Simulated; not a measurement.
**Run report: Fe2As, single-point calculation (part 3 of 3)**

The same run, continued: Fe2As (P4/nmm, 6 atoms in the cell); DFT PBE, scalar-relativistic, plane waves, PAW, spin-polarised; cutoff 420 eV, 12×12×8 k-mesh, Gaussian smearing of 0.05 eV, collinear spins. The structure derives from an entry of the Crystallography Open Database.

Geometry of the input (Å; fractional positions):
```
3.6751  0.0000  0.0000
0.0000  3.6751  0.0000
0.0000  0.0000  5.7679
Fe 0.0000  0.0000  0.0000
Fe 0.5000  0.5000  0.0000
Fe 0.0000  0.5000  0.3144
Fe 0.5000  0.0000  0.6856
As 0.0000  0.5000  0.7353
As 0.5000  0.0000  0.2647
```

```
SCF converged after 42 iterations
Magnetization: -6.5652 μB (43.7174 up, 50.2826 down)
Absolute magnetization: 7.1241 μB (∫|ρ↑−ρ↓|, with the PAW one-centre terms)
Spin contamination: 0.2102 ħ² per cell (⟨S²⟩ above its minimum at these occupations)
Per-site moments (μB) at R_I (Å): [(-0.8289670744476239, 0.985550580262284), (-0.8289670744476241, 0.985550580262284), (-2.494412860108429, 1.001339933381417), (-2.4944128601084277, 1.0013399333814166), (0.03776973736324454, 0.985550580262284), (0.037769737363245105, 0.9855505802622843)]
Free energy (F): -27634.576941 eV
Harris-Foulkes:  -27634.576941 eV  (|F-HF|=5.42e-9)
Internal energy: -27634.571092 eV  (E = F + TS)
E sigma→0 (E₀):  -27634.574016 eV
Entropy (-TS):   -0.005849 eV (-0.975 meV/atom)
Fermi energy:    17.504012 eV
--- Per-component energies (eV) ---
  E_band       = -1204.338806
  E_kinetic    = 1620.298621
  E_local      = -12003.293106  (includes V_loc(G=0)·N_el)
  E_nonlocal   = -458.221911
  E_hartree    = 5575.021899
  E_xc         = -631.959007
  E_vxc        = -768.849592  (∫ρ·V_xc dr)
  E_paw        = -9143.459516  (= ΣΔE_a)
  E_vpaw       = -744.322342  (= ΣTr[D̂ρ^β])
  E_aug_tail   = 0.003107  (compensation charges beyond the density's cutoff)
  E_ewald      = -12592.961180
  E_smearing   = -0.005849  (= −TS)
  E_closure    = 0.000000  (closes the sum)
  Σ components = -27634.576941   (vs F -27634.576941, Δ=0.00e0)
--- Forces (eV/Å), atoms counted from 1 ---
  atom   1  Fe     0.00000000     0.00000000     0.00000000
  atom   2  Fe     0.00000000     0.00000000    -0.00000000
  atom   3  Fe     0.00000000     0.00000000     0.00021122
  atom   4  Fe     0.00000000     0.00000000    -0.00021122
  atom   5  As     0.00000000     0.00000000     0.00000913
  atom   6  As     0.00000000     0.00000000    -0.00000913
  max |Σ_I F_I| component: 2.08e-17 eV/Å
--- Stress (GPa, compression-positive) ---
        0.016592       0.000000       0.000000
        0.000000       0.016592       0.000000
        0.000000       0.000000       0.004960
  P = ⅓ Tr σ = 0.0127 GPa (0.127 kbar)
--- Band table (eV; the first three rows and the last of 280) ---
  k-point 0 ↑: bands = ["-68.8503", "-68.8127", "-68.2149", "-68.2146", "-35.0456", "-35.0456", "-34.9660", "-34.9145", "-34.8825", "-34.8825", "-34.3731", "-34.3537", "-34.3414", "-34.3414", "-34.3388", "-34.3388", "-18.6514", "-18.6485", "-18.6482", "-18.6470", "-18.6208", "-18.6208", "-18.6195", "-18.6195", "-18.6135", "-18.6129", "3.5664", "5.4376", "10.5639", "13.2097", "13.4445", "13.4445", "14.5976", "14.5976", "14.7386", "14.7758", "15.5450", "15.7022", "16.2619", "16.2619", "16.4790", "17.3495", "17.4299", "17.7098", "17.7098", "17.9712", "18.1260", "18.1316", "18.1316", "18.2948", "18.7314", "19.6846", "19.9491", "20.1114", "20.1114", "22.6473", "24.3937", "24.8097", "24.8097", "25.0977", "27.4612", "28.1448", "28.1486"]
  k-point 1 ↑: bands = ["-68.8503", "-68.8127", "-68.2151", "-68.2144", "-35.0456", "-35.0456", "-34.9660", "-34.9145", "-34.8825", "-34.8825", "-34.3724", "-34.3544", "-34.3419", "-34.3419", "-34.3383", "-34.3383", "-18.6513", "-18.6486", "-18.6481", "-18.6470", "-18.6209", "-18.6209", "-18.6194", "-18.6194", "-18.6135", "-18.6128", "3.6216", "5.3416", "10.6488", "13.0956", "13.4387", "13.4387", "14.6244", "14.6244", "14.7425", "14.8215", "15.4376", "15.9172", "16.2529", "16.2529", "16.3891", "17.2566", "17.5025", "17.5025", "17.5191", "17.9236", "18.1235", "18.3312", "18.3387", "18.3387", "18.7314", "19.6233", "20.1214", "20.1214", "20.2553", "22.5752", "24.3636", "24.8327", "24.8327", "25.0883", "26.4849", "28.3389", "28.5664"]
  k-point 2 ↑: bands = ["-68.8503", "-68.8127", "-68.2153", "-68.2142", "-35.0456", "-35.0456", "-34.9659", "-34.9145", "-34.8825", "-34.8825", "-34.3706", "-34.3563", "-34.3427", "-34.3427", "-34.3375", "-34.3375", "-18.6511", "-18.6488", "-18.6480", "-18.6471", "-18.6212", "-18.6212", "-18.6192", "-18.6192", "-18.6134", "-18.6128", "3.7831", "5.0853", "10.8906", "12.7495", "13.4256", "13.4256", "14.6899", "14.6899", "14.7520", "14.9533", "15.5210", "16.1589", "16.1596", "16.2478", "16.2478", "17.1484", "17.1721", "17.1721", "17.6181", "17.8039", "18.1205", "18.4074", "18.6828", "18.6828", "18.7314", "19.5868", "20.1015", "20.1015", "20.9230", "22.3705", "24.2955", "24.9548", "24.9548", "25.0707", "25.3791", "28.1176", "28.5245"]
  k-point 139 ↓: bands = ["-71.0804", "-71.0804", "-69.7999", "-69.7999", "-37.2243", "-37.2243", "-37.1265", "-37.1265", "-37.1177", "-37.1177", "-35.9979", "-35.9979", "-35.8767", "-35.8767", "-35.8115", "-35.8115", "-18.6412", "-18.6412", "-18.6345", "-18.6345", "-18.6155", "-18.6155", "-18.6154", "-18.6154", "-18.6048", "-18.6048", "5.8336", "5.8336", "11.1684", "11.1684", "12.2779", "12.2779", "12.6815", "12.6815", "14.3665", "14.3665", "14.3892", "14.3892", "14.9826", "14.9826", "15.1605", "15.1605", "15.2002", "15.2002", "15.9479", "15.9479", "16.1119", "16.1119", "16.1220", "16.1220", "16.8784", "16.8784", "18.2816", "18.2816", "22.9331", "22.9331", "23.1676", "23.1676", "24.7626", "24.7626", "24.8703", "24.8703", "31.8270"]
--- Löwdin populations: 6 sites ---
  site symbol       q [e]    m [muB]
     0     Fe     15.7373    -0.8475
     1     Fe     15.7373    -0.8475
     2     Fe     15.4870    -2.5592
     3     Fe     15.4870    -2.5592
     4     As     15.3664     0.0771
     5     As     15.3664     0.0771
  spilling = 0.008709 (of n_electrons = 94.000000)
```

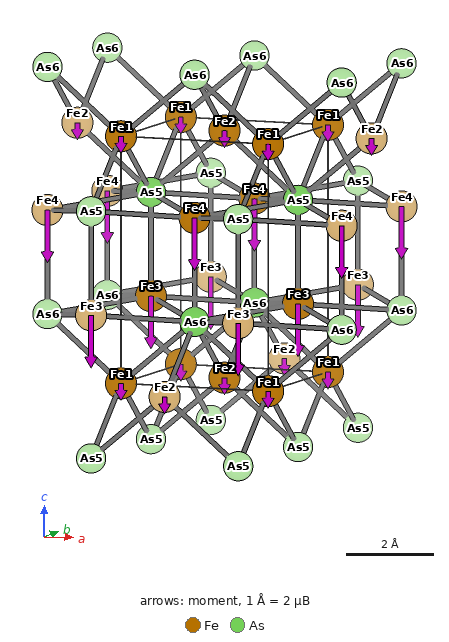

Magnetic moments of the sites as pink arrows (ball-and-stick view of the cell of the calculation, seen slightly off an axis; neighbours outside the cell are drawn fainter; atoms are numbered from 1 in the order of the input); small moments hardly show. The run is collinear, so the axis drawn is arbitrary. Site moments: Fe3, Fe4 (−2.49 μB); Fe1, Fe2 (−0.83 μB). They are counted near the atoms and needn't add up to the moment of the cell.

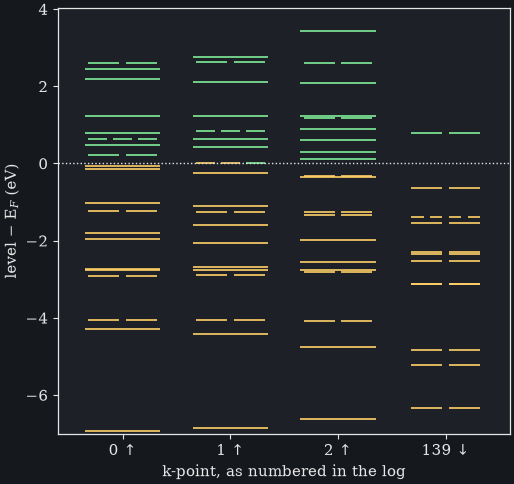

Kohn–Sham levels near the Fermi level (dotted) at the few k-points that the log prints; levels within 0.02 eV of each other stand side by side. The system is metallic on the full mesh.

The PBE single point behind this (6 atoms in its input) took 85 s on 4 threads of Arm Neoverse V1, with a peak memory of 1.1 GiB. Launch command: `dft run input.yaml --threads 4 --pin off --max-ram 10240MiB --backend cpu --events-out ev --progress --plain --runs-dir out`. The host was shared with other jobs. The program was a development build.
